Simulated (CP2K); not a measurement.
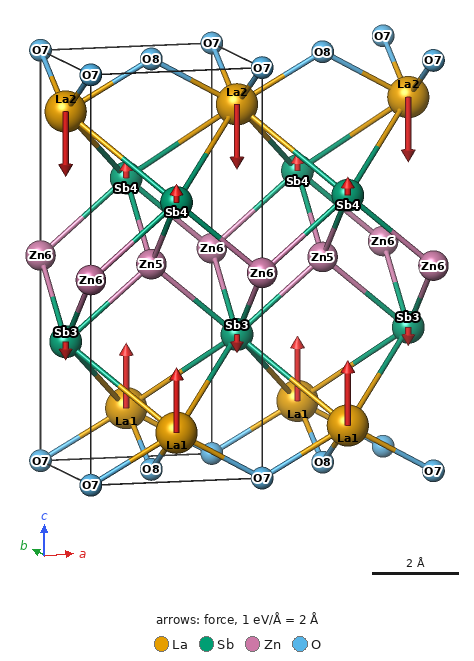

Starting geometry of solid LaZnSbO (set up in P4/nmm) with the computed forces as red arrows. The picture is a ball-and-stick view of the cell of the calculation, repeated 2 × 1 × 1 with one cell outlined, seen slightly off an axis.

The run lets the atoms move in a fixed cell. The cell is held at a strain of −2.0 % (one member of a series).

The calculation used CP2K, Kohn-Sham DFT of a periodic cell, PBE, GTH-PBE with UZH-TZVP basis. Set-up: k-point mesh 5 × 5 × 3; occupations fermi-dirac; smearing width 0.05 eV; optimiser BFGS; no spin polarisation.

Question: What follows when this structure is relaxed?

Answer: It isn't relaxed: the largest force vector, on La atoms, is 0.77 eV/Å. The atoms end up moving mostly along the starting forces (cosine between the two patterns 1.00). The largest moves, 0.046 Å, are those of La1 and La2. La2 goes along −c. Largest moves by element: La 0.046 Å, Sb 0.018 Å. O and Zn stay in place. The cell stays as it was. Some distances before and after: La1–Sb3 3.524 → 3.489 Å, La1–Sb4 4.245 → 4.273 Å, La1–O7 2.379 → 2.401 Å, Sb3–Zn5 2.713 → 2.725 Å. The space group stays P4/nmm (No. 129). Over 4 geometry steps the energy falls by 39.4 meV per cell of the calculation. Largest force component: 0.77 eV/Å at the start, 0.0057 eV/Å at the end.

Time and hardware: the PBE relaxation behind this (8 atoms in its input) needed 12 min of wall time on one thread of AMD EPYC 7R43 (Zen 3). Command: `OMP_NUM_THREADS=1 cp2k.psmp -i laznsbo_relax.inp -o laznsbo_relax.out`. The host was shared with other jobs, which can slow a run.
